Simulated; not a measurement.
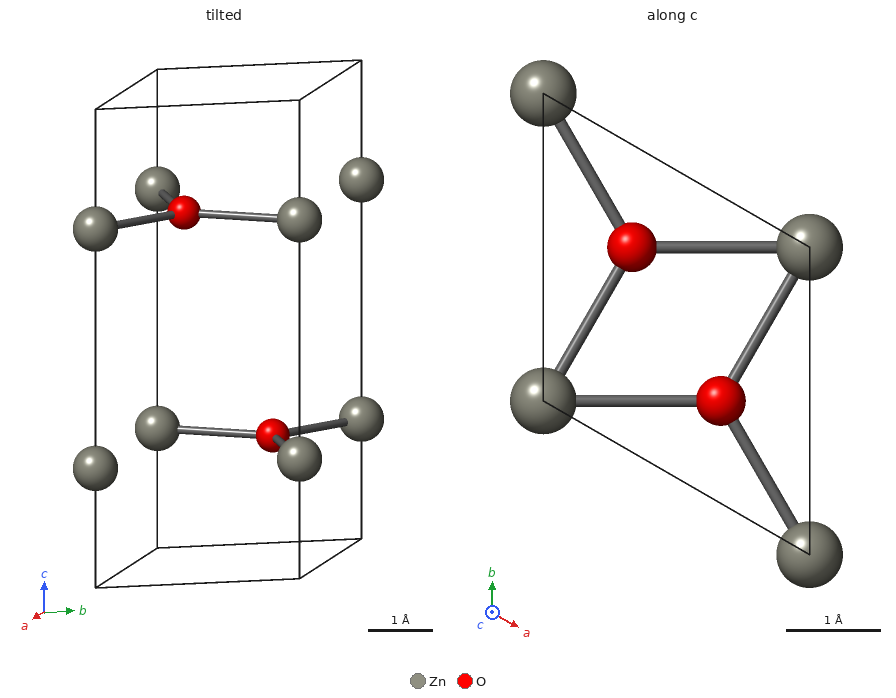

The figure gives a ball-and-stick picture of the atoms, viewed slightly off an axis and along the c axis. The conventional unit cell is drawn as a box. Cell: a = 3.28 Å, b = 3.28 Å, c = 7.65 Å, α = 90.00°, β = 90.00°, γ = 120.00°.

The starting point was a structure listed in the Materials Project. Earlier steps of the study may have refined or changed the cell and positions. It was the input of a calculation with the program.

Notes on the structure:

Answer. The structure is one of ZnO. It belongs to space group P6_3/mmc (No. 194) and has a primitive hexagonal lattice. The cell comprises 2 formula units: 2 Zn, 2 O. About every Zn there are three O in a trigonal planar arrangement at about 1.9 Å. O bonds to three Zn in a trigonal planar arrangement at about 1.9 Å. The contacts within bonding distance build ZnO layers parallel to (001).

The numbers come from DFT PBE, scalar-relativistic, plane waves, PAW, using a kinetic-energy cutoff of 420 eV, a 12×12×4 mesh of k-points, Gaussian smearing of 0.02 eV, no spin polarisation.

Is the electronic structure metallic or gapped?

Answer. A semiconductor at this level, with a gap of 0.92 eV, direct.

State the Bader charges by element.

Answer. Zn +1.20 e; O -1.20 e.

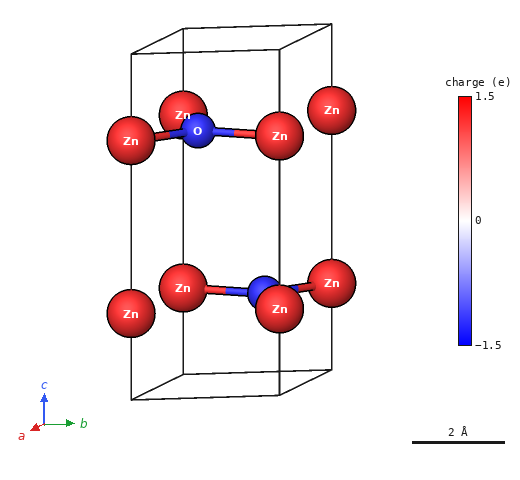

The atoms coloured by those charges. The run's cell of 4 atoms is drawn.

Is this an equilibrium geometry for the method given?

Answer. Yes. All forces vanish to within 0.01 eV/Å. The pressure is 0.0 GPa, close to zero.

Timing: a run of the PBE single point behind this (4 atoms in its input) took 2.4 min of wall time on one thread of Intel Xeon at 2.5 GHz (Skylake/Cascade Lake), with a peak memory of 0.45 GiB. Command: `dft run input.yaml --threads 1 --pin off --max-ram 2560MiB --backend cpu --events-out ev --progress --plain --runs-dir out`. The host was shared, so the time is rough. The program was a development build.
